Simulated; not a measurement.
# Run report: BN, geometry relaxation (part 2 of 3)

BN (slab, 12 atoms in the cell); DFT PBEsol, scalar-relativistic, plane waves, PAW, no spin polarisation; cutoff 420 eV, 8×7×1 k-mesh, Gaussian smearing of 0.05 eV. The structure derives from a Materials Project entry. The input holds or restrains some coordinates. It belongs to a series of runs on one base structure; here: clean slab, lower half held.

Geometry of the input (Å; fractional positions):
```
3.7698  0.0000  0.0000
-1.6635  4.0057  0.0000
0.0000  0.0000  23.2605
B  0.0011  0.5004  0.3654
N  0.0016  0.1672  0.3654
B  0.0011  0.0004  0.4193
N  0.0016  0.6672  0.4193
B  0.0011  0.5004  0.4731
N  0.0016  0.1672  0.4731
B  0.0011  0.0004  0.5269
N  0.0016  0.6672  0.5269
B  0.0011  0.5004  0.5807
N  0.0016  0.1672  0.5807
B  0.0011  0.0004  0.6346
N  0.0016  0.6672  0.6346
```

## Output, continued
```
SCF iter   1: F=—  HF=-3194.370881 eV  |F-HF|=—  |Δ(HF+E_count)|=         —  Δρ=3.06e-3  dr2=2.28e-2  ethr=5.08e-4  p=-0.071 e·Å  D=-3.68e-2 V/Å  ΔV_dip=0.86 eV  dr2_dipole=1.76e-4  V_vac-E_F(+/−)=6.42/5.56 eV  ⟨swp⟩=3.1  Hψ=2454  notcnv=0  defer=177
efield: sawtooth ramp at fractional position 0.9800 (handed on by an earlier solve), width 0.0400; the density the first Hamiltonian is built on has a dipole p = -0.071 e·Å; the dipole correction subtracts the counter field D = -3.68e-2 V/Å, which shifts the + side's vacuum level by +0.86 eV against the − side's; the planar-averaged density in the ramp window peaks in size at 2.5e-7 e/Å³
preconditioner: auto → Resta (q_TF=auto, 1.958 Å⁻¹)  ε∞=2.1  [insulator: Δε(μ)=1.181 eV  Ē_g=13.312 eV  σ=0.050 eV  W_gap=1.00  n_scr=48 (ndim 8)  ℏωp=13.7 eV  f_vac=0.606  D(μ)=0.00/eV (n_scr^D=0)  ε∞_Penn≈2.1  vacuum switching on, ρ_ref=1.3e-2 e/Å³]
SCF iter   2: F=—  HF=-3194.365086 eV  |F-HF|=—  |Δ(HF+E_count)|=   5.80e-3  Δρ=1.44e-3  dr2=3.95e-3  ethr=4.74e-5  p=-0.079 e·Å  D=-4.05e-2 V/Å  ΔV_dip=0.94 eV  dr2_dipole=5.92e-6  V_vac-E_F(+/−)=6.50/5.56 eV  ⟨swp⟩=2.1  Hψ=1961  notcnv=0  defer=178
SCF iter   3: F=—  HF=-3194.364609 eV  |F-HF|=—  |Δ(HF+E_count)|=   4.77e-4  Δρ=6.86e-4  dr2=1.11e-3  ethr=8.23e-6  p=-0.077 e·Å  D=-3.99e-2 V/Å  ΔV_dip=0.93 eV  dr2_dipole=5.59e-5  V_vac-E_F(+/−)=6.49/5.56 eV  ⟨swp⟩=2.0  Hψ=1426  notcnv=0  defer=178
SCF iter   4: F=—  HF=-3194.364465 eV  |F-HF|=—  |Δ(HF+E_count)|=   1.44e-4  Δρ=1.39e-4  dr2=4.88e-5  ethr=2.31e-6  p=-0.081 e·Å  D=-4.19e-2 V/Å  ΔV_dip=0.98 eV  dr2_dipole=4.19e-6  V_vac-E_F(+/−)=6.54/5.56 eV  ⟨swp⟩=2.0  Hψ=1420  notcnv=0  defer=178
SCF iter   5: F=-3194.364472 eV  HF=-3194.364472 eV  |F-HF|=1.23e-8  |Δ(HF+E_count)|=   7.13e-6  Δρ=4.12e-5  dr2=5.78e-6  ethr=1.54e-8  p=-0.080 e·Å  D=-4.14e-2 V/Å  ΔV_dip=0.96 eV  dr2_dipole=4.53e-7  V_vac-E_F(+/−)=6.53/5.56 eV  ⟨swp⟩=22.0  Hψ=11684  notcnv=0
SCF 5 converged in 5 iterations: F = -3194.364472 eV  dr2 = 5.78e-6
  greatest PAW one-centre occupation: 0.808 electrons in one spin orbital (limit 2), on the N atom at site 11 (counted from 0), in its partial waves of l = 0
relax step   5: F+E_penalty+E_count = -3194.36447171 eV  Δ(F+E_penalty+E_count) = -6.460e-3 eV  max|allowed force component| = 1.393e-1 eV/Å  Δτ_max = 0.0379 Å  (5 SCF iters, dr2 threshold 7.39e-6 eV, accepted)
SCF iter   1: F=—  HF=-3194.365667 eV  |F-HF|=—  |Δ(HF+E_count)|=         —  Δρ=8.43e-4  dr2=1.42e-3  ethr=3.70e-5  p=-0.080 e·Å  D=-4.14e-2 V/Å  ΔV_dip=0.96 eV  dr2_dipole=2.83e-5  V_vac-E_F(+/−)=6.53/5.56 eV  ⟨swp⟩=2.8  Hψ=2413  notcnv=0  defer=167
efield: sawtooth ramp at fractional position 0.9800 (handed on by an earlier solve), width 0.0400; the density the first Hamiltonian is built on has a dipole p = -0.080 e·Å; the dipole correction subtracts the counter field D = -4.14e-2 V/Å, which shifts the + side's vacuum level by +0.96 eV against the − side's; the planar-averaged density in the ramp window peaks in size at 2.6e-7 e/Å³
preconditioner: auto → Resta (q_TF=auto, 1.958 Å⁻¹)  ε∞=2.1  [insulator: Δε(μ)=1.179 eV  Ē_g=13.317 eV  σ=0.050 eV  W_gap=1.00  n_scr=48 (ndim 8)  ℏωp=13.7 eV  f_vac=0.606  D(μ)=0.00/eV (n_scr^D=0)  ε∞_Penn≈2.1  vacuum switching on, ρ_ref=1.3e-2 e/Å³]
SCF iter   2: F=—  HF=-3194.365342 eV  |F-HF|=—  |Δ(HF+E_count)|=   3.24e-4  Δρ=4.09e-4  dr2=3.05e-4  ethr=2.96e-6  p=-0.078 e·Å  D=-4.00e-2 V/Å  ΔV_dip=0.93 eV  dr2_dipole=3.46e-6  V_vac-E_F(+/−)=6.49/5.56 eV  ⟨swp⟩=2.0  Hψ=1801  notcnv=0  defer=167
SCF iter   3: F=—  HF=-3194.365420 eV  |F-HF|=—  |Δ(HF+E_count)|=   7.76e-5  Δρ=2.00e-4  dr2=8.74e-5  ethr=6.36e-7  p=-0.079 e·Å  D=-4.05e-2 V/Å  ΔV_dip=0.94 eV  dr2_dipole=4.02e-6  V_vac-E_F(+/−)=6.50/5.56 eV  ⟨swp⟩=2.0  Hψ=1422  notcnv=0  defer=167
SCF iter   4: F=—  HF=-3194.365404 eV  |F-HF|=—  |Δ(HF+E_count)|=   1.56e-5  Δρ=2.72e-5  dr2=1.70e-6  ethr=1.82e-7  p=-0.078 e·Å  D=-4.01e-2 V/Å  ΔV_dip=0.93 eV  dr2_dipole=8.52e-8  V_vac-E_F(+/−)=6.49/5.56 eV  ⟨swp⟩=2.0  Hψ=1416  notcnv=0  defer=167
SCF iter   5: F=-3194.365404 eV  HF=-3194.365404 eV  |F-HF|=3.12e-7  |Δ(HF+E_count)|=   2.13e-7  Δρ=1.29e-5  dr2=5.81e-7  ethr=2.53e-9  p=-0.078 e·Å  D=-4.01e-2 V/Å  ΔV_dip=0.93 eV  dr2_dipole=7.79e-9  V_vac-E_F(+/−)=6.50/5.56 eV  ⟨swp⟩=17.8  Hψ=9156  notcnv=0
SCF 6 converged in 5 iterations: F = -3194.365404 eV  dr2 = 5.81e-7
relax step   6: F+E_penalty+E_count = -3194.36540411 eV  Δ(F+E_penalty+E_count) = -9.324e-4 eV  max|allowed force component| = 1.472e-2 eV/Å  Δτ_max = 0.0104 Å  (5 SCF iters, dr2 threshold 1.21e-6 eV, accepted)
iter 1 solved again at ethr=1.20e-9 eV; its pass at ethr=3.10e-3 eV (dr2=5.76e-7 eV) is discarded
SCF iter   1: F=—  HF=-3194.365364 eV  |F-HF|=—  |Δ(HF+E_count)|=         —  Δρ=1.28e-5  dr2=5.76e-7  ethr=1.20e-9  p=-0.078 e·Å  D=-4.01e-2 V/Å  ΔV_dip=0.93 eV  dr2_dipole=7.89e-9  V_vac-E_F(+/−)=6.50/5.56 eV  ⟨swp⟩=1.0  Hψ=2784  notcnv=0
efield: sawtooth ramp at fractional position 0.9800 (handed on by an earlier solve), width 0.0400; the density the first Hamiltonian is built on has a dipole p = -0.078 e·Å; the dipole correction subtracts the counter field D = -4.01e-2 V/Å, which shifts the + side's vacuum level by +0.93 eV against the − side's; the planar-averaged density in the ramp window peaks in size at 2.6e-7 e/Å³
preconditioner: auto → Resta (q_TF=auto, 1.958 Å⁻¹)  ε∞=2.1  [insulator: Δε(μ)=1.181 eV  Ē_g=13.315 eV  σ=0.050 eV  W_gap=1.00  n_scr=48 (ndim 8)  ℏωp=13.7 eV  f_vac=0.606  D(μ)=0.00/eV (n_scr^D=0)  ε∞_Penn≈2.1  vacuum switching on, ρ_ref=1.3e-2 e/Å³]
SCF iter   2: F=—  HF=-3194.365404 eV  |F-HF|=—  |Δ(HF+E_count)|=   4.04e-5  Δρ=8.51e-6  dr2=2.79e-7  ethr=1.20e-9  p=-0.078 e·Å  D=-4.01e-2 V/Å  ΔV_dip=0.93 eV  dr2_dipole=8.34e-10  V_vac-E_F(+/−)=6.50/5.56 eV  ⟨swp⟩=2.0  Hψ=1413  notcnv=0
SCF iter   3: F=-3194.365404 eV  HF=-3194.365404 eV  |F-HF|=1.35e-8  |Δ(HF+E_count)|=   2.96e-8  Δρ=3.64e-6  dr2=3.26e-8  ethr=2.08e-10  p=-0.078 e·Å  D=-4.01e-2 V/Å  ΔV_dip=0.93 eV  dr2_dipole=4.72e-13  V_vac-E_F(+/−)=6.50/5.56 eV  ⟨swp⟩=8.0  Hψ=7099  notcnv=0
SCF 7 converged in 3 iterations: F = -3194.365404 eV  dr2 = 3.26e-8
relax step   7: F+E_penalty+E_count = -3194.36540441 eV  Δ(F+E_penalty+E_count) = -3.009e-7 eV  max|allowed force component| = 1.497e-2 eV/Å  Δτ_max = 0.0000 Å  (3 SCF iters, accepted)
```

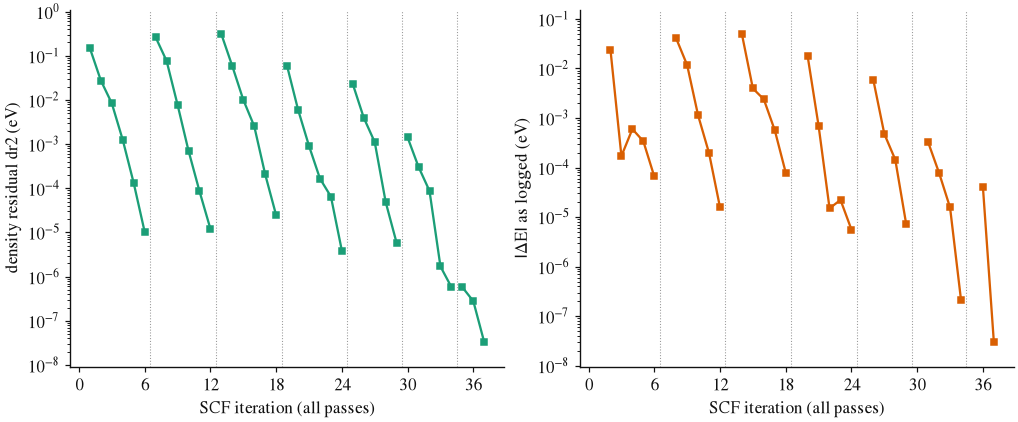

Convergence of the self-consistent field: density residual dr2 and size of the energy change against the SCF iteration. The dotted lines part the SCF passes of the relaxation: geometry steps, rejected trials and re-solves on a re-selected basis. The 7 passes take 3 to 6 iterations each, 37 in all.

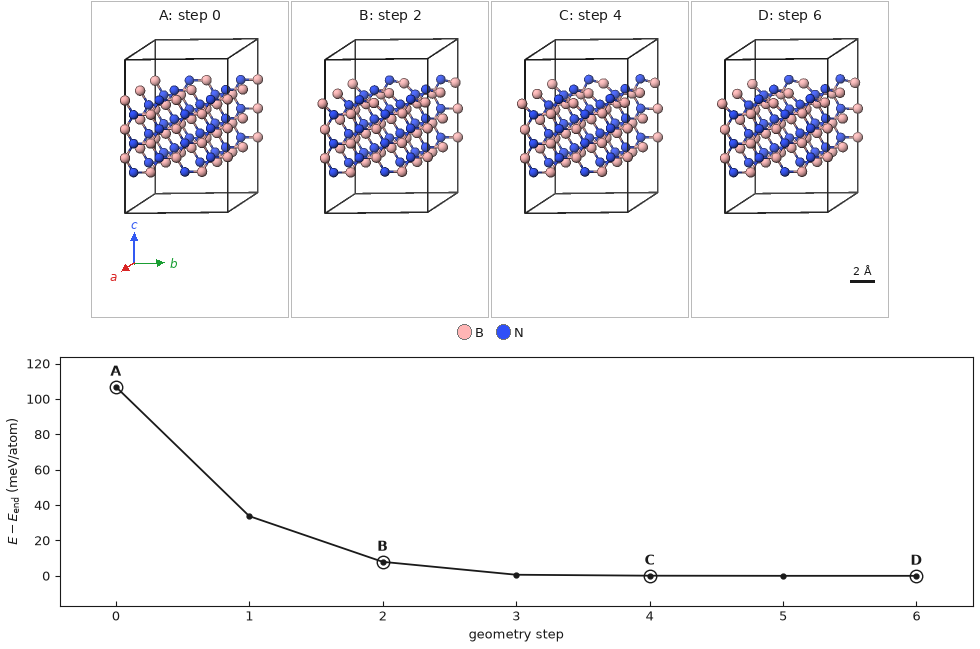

Frames of the restrained relaxation (ball-and-stick view of the 2 × 2 repeat of the cell, with the vacuum cut short, seen slightly off an axis) above the curves, on which the letters mark them (the first geometry is step 0 here and step 1 in the log).

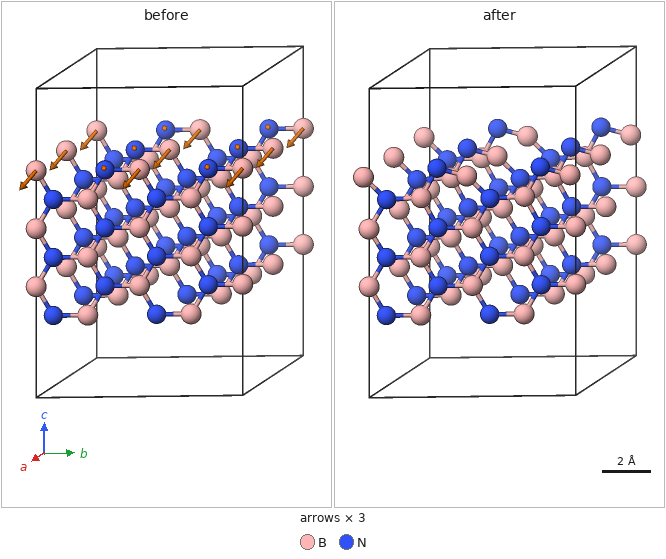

Before (left) and after (right) the restrained relaxation, at one scale (ball-and-stick view of the 2 × 2 repeat of the cell, with the vacuum cut short, seen slightly off an axis). The orange arrows give the displacements, magnified 3 times. After 6 geometry steps the energy has fallen by 107 meV per atom. The largest force component left free by the constraints goes from 5.9 to 0.015 eV/Å. The largest move is that of B11, 0.37 Å. By element the largest moves are B 0.37 Å, N 0.09 Å. The lattice vectors keep their values. Among the contacts that change: B11–N12 1.446 → 1.301 Å, N10–B11 1.446 → 1.379 Å, N8–B9 1.446 → 1.486 Å, B9–N12 1.446 → 1.427 Å. Among the angles that change: N10–B11–N12 120.0° → 150.8°, B9–N12–B11 120.0° → 101.7°, B7–N10–B11 120.0° → 104.8°. (Atoms are counted from 1 in the order of the input.)

```
WARN: The output density's exchange-correlation potential varies sharply where the density is thin. Do not read a vacuum level from v_tot or v_xc, or from such a field of the output density. On a cell that repeats whose density bears no net charge and no dipole along the vacuum's axis use v_es (v_loc + v_h of the components); under efield.dipole_correction with no amplitude use v_es + v_field, which holds any external_charges[].barrier, or the levels of the report's work_function block, which leave it out; under a non-zero efield.amplitude the vacuum is tilted and has no level; on a cell that repeats and bears such a dipole with no correction it is tilted too, and efield.dipole_correction with no amplitude gives each side of its ramp a level where efield: is served; in a cell that repeats whose density bears a net charge (total_charge, or a fill off its count) it is curved and has none; of a slab under crystal.periodic whose density bears no net charge use v_es, which has a level on each side, short of where the two are joined; of another it falls or rises all the way out and has none; of a slab beside external_charges read slab_vacuum_level instead, which it has where they leave it neutral. The grid or the basis barely resolves most such structure, and the values can differ between equally converged runs; as a rule a tighter scf.convergence.dr2_threshold does not remove it. Where the density itself ripples (under the LDA too) a higher basis.ecutwfc lessens it. The files hold the spikes' plane waves up to the density's cutoff. Files: v_tot_of_output_density and the like, and their columns of v_z.tsv (output.write_potential); v_xc_of_output_density and the like, and their columns of v_comp_z.tsv (output.write_potential_components). Measured: with its Gaussian average of σ = 0.25 Å subtracted twice, the exchange-correlation potential is over 0.1 eV at 121 of the grid points where the equally averaged density (valence and model cores) is under 1e-3 e/Å³, and 0.246 eV at the most among them, at an averaged density of 2.3e-7 e/Å³. The input density's (outcome.potential() and, of a run that writes arrays, v_tot and v_xc) is over 0.1 eV, so measured, at 89 points of its own thin density, 0.266 eV at the most. See output.write_potential in the manual, Limitations
SCF converged after 3 iterations
Free energy (F): -3194.365404 eV
Harris-Foulkes:  -3194.365404 eV  (|F-HF|=1.35e-8)
Internal energy: -3194.365404 eV  (E = F + TS)
E sigma→0 (E₀):  -3194.365404 eV
Fermi energy:    -2.397104 eV
Dipole field:    D = -0.040127 V/Å  (p = -0.077892 e·Å, saw-weighted, corrected)
Work function:   Φ+ = 6.4962 eV   Φ− = 5.5628 eV
Levels:          The Fermi level and band energies are counted from a zero that moves with the ramp; work functions are not
--- Per-component energies (eV) ---
  E_band       = -484.976521
  E_kinetic    = 1077.020752
  E_local      = -26781.448947  (includes V_loc(G=0)·N_el)
  E_nonlocal   = 349.268676
  E_hartree    = 12839.135889
  E_xc         = -539.860336
  E_vxc        = -672.038155  (∫ρ·V_xc dr)
  E_paw        = -1191.969979  (= ΣΔE_a)
  E_vpaw       = -136.041288  (= ΣTr[D̂ρ^β])
  E_aug_tail   = 0.000571  (compensation charges beyond the density's cutoff)
  E_efield     = 0.001563  (sawtooth field / dipole correction)
  E_vefield    = -0.010847  (∫n·V_field dr)
  E_ewald      = 11053.229547
  E_core_change = 0.256859  (= ΣΔE_core)
  E_smearing   = -0.000000  (= −TS)
  E_closure    = 0.000000  (closes the sum)
  Σ components = -3194.365404   (vs F -3194.365404, Δ=0.00e0)
--- Forces (eV/Å), atoms counted from 1 ---
  atom   1  B      2.35337624    -5.91042260     3.64569117
  atom   2  N     -1.77622851     4.35300925    -1.12139326
  atom   3  B     -0.25886677     0.83665956    -1.19483638
  atom   4  N     -0.43713855     1.04693566    -1.62766614
  atom   5  B      0.26172066    -0.63394598     0.36915245
  atom   6  N     -0.14163041     0.30056909    -0.05952307
  atom   7  B     -0.00075150     0.00033500    -0.00053147
  atom   8  N     -0.00071964     0.00290823    -0.00614193
  atom   9  B     -0.00029820     0.00142911    -0.01496886
  atom  10  N      0.00341966    -0.00387351     0.01355970
  atom  11  B     -0.00700090     0.01466715    -0.00909872
  atom  12  N      0.00427138    -0.00839672     0.00562750
  max |Σ_I F_I| component: 1.53e-4 eV/Å
--- Band table (eV; the first three rows and the last of 29) ---
  k-point 0: bands = ["-20.9876", "-19.9943", "-18.4026", "-17.9071", "-17.4778", "-16.5842", "-12.2255", "-11.2569", "-10.9073", "-10.2041", "-9.4702", "-9.0698", "-7.7926", "-7.7216", "-7.5583", "-6.4392", "-6.3842", "-5.9647", "-4.7357", "-4.3205", "-4.2365", "-3.8243", "-3.3286", "-2.9871", "-1.1638", "0.7712", "0.9851", "1.0624", "1.6309", "2.2774", "2.9832", "3.6459", "3.7935", "3.8582", "4.1546", "5.1643"]
  k-point 1: bands = ["-20.8885", "-19.9142", "-18.4010", "-18.1512", "-17.5628", "-16.6703", "-11.8922", "-11.2792", "-11.1030", "-10.0586", "-9.1747", "-9.0695", "-7.8641", "-7.5904", "-7.4802", "-6.4297", "-6.3553", "-6.1129", "-4.7509", "-4.6428", "-4.2666", "-3.8620", "-3.5953", "-3.1236", "-1.2594", "1.0856", "1.3005", "1.3588", "1.7273", "2.3942", "3.1577", "3.5652", "3.7169", "4.0489", "4.3343", "5.3394"]
```

Time and hardware: a run of the PBEsol relaxation behind this (12 atoms in its input) took 2 min on one thread of Intel Xeon 6975P-C (Granite Rapids), with a peak memory of 0.68 GiB. Command: `dft run input.yaml --threads 1 --pin off --max-ram 2560MiB --backend cpu --events-out ev --progress --plain --runs-dir out`. The host was shared with other jobs. The program was a development build.
